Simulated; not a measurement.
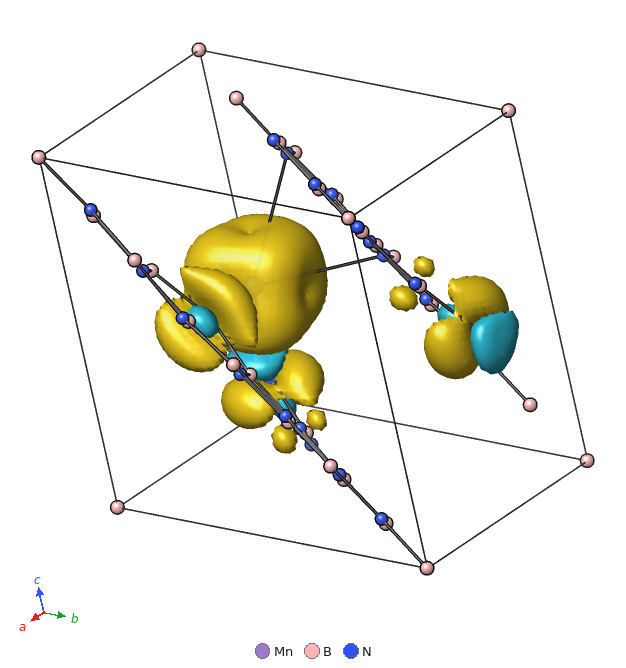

Figure 1: MnB₂₃N₂₄ (cell charge +1, with a compensating background) (cell with a defect). Isosurfaces of the spin density at +0.02 (yellow) and −0.02 e/Å³ (cyan), seen slightly off an axis. Sticks mark near contacts.

Spin-polarised.

Method: DFT PBE+D3(BJ), scalar-relativistic, plane waves, PAW.

The density is the valence pseudo-density of a PAW calculation; it isn't the true density close to the nuclei.

```
CELL_PARAMETERS angstrom
6.26528 -3.61726 3.29488
2.50611 -7.23453 -3.29488
7.51834 1.44691 -3.29488
ATOMIC_POSITIONS crystal
Mn 0.34961 0.21897 0.46897
B 0.32777 0.91653 0.41891
B 0.32777 0.16891 0.16653
B 0.66477 0.08486 0.58854
B 0.17136 0.95509 0.20509
B 0.49693 0.87436 0.63008
B 0.00055 0.75052 0.24883
B 0.34150 0.66133 0.66178
B 0.83758 0.54044 0.28831
B 0.66477 0.33854 0.33486
B 0.83758 0.03831 0.79044
B 0.67185 0.83010 0.83102
B 0.17857 0.70187 0.44945
B 0.51192 0.61786 0.86786
B 0.00170 0.49989 0.49554
B 0.34150 0.41178 0.91133
B 0.84535 0.28335 0.53335
B 0.00055 0.99883 0.00052
B 0.83470 0.79113 0.04113
B 0.67185 0.58102 0.08010
B 0.17231 0.45653 0.70653
B 0.49693 0.38008 0.12436
B 0.00170 0.24554 0.74989
B 0.17857 0.19945 0.95187
N 0.62072 0.67474 0.92474
N 0.45541 0.46616 0.96400
N 0.45541 0.71400 0.71616
N 0.78086 0.63740 0.13696
N 0.28061 0.51221 0.76221
N 0.60987 0.43210 0.18123
N 0.12561 0.29645 0.79512
N 0.41181 0.24681 0.22949
N 0.94219 0.09799 0.84950
N 0.78086 0.88696 0.88740
N 0.94219 0.59950 0.34799
N 0.78890 0.38403 0.38286
N 0.28717 0.25775 0.00573
N 0.59084 0.20199 0.45199
N 0.11657 0.05201 0.05199
N 0.41181 0.97949 0.49681
N 0.94413 0.84754 0.09754
N 0.12561 0.54512 0.54645
N 0.96063 0.33779 0.58779
N 0.78890 0.13286 0.63403
N 0.27648 0.01420 0.26420
N 0.60987 0.93123 0.68210
N 0.11657 0.80199 0.30201
N 0.28717 0.75573 0.50775
```

**Describe the spin distribution.**

The largest spin moments sit on Mn: +2.2 μB in one cell of 48 atoms: a single local moment. The cell of the calculation (48 atoms) carries 3.0 μB of net spin moment.

Cost: the PBE+D3(BJ) relaxation behind this (48 atoms in its input) took 2.1 min of wall time on 4 threads of Intel Xeon 6975P-C (Granite Rapids), with a peak memory of 1.8 GiB. Command: `dft run input.yaml --threads 4 --pin off --max-ram 10240MiB --backend cpu --events-out ev --progress --plain --runs-dir out`. The host was shared, and the program was a development build.
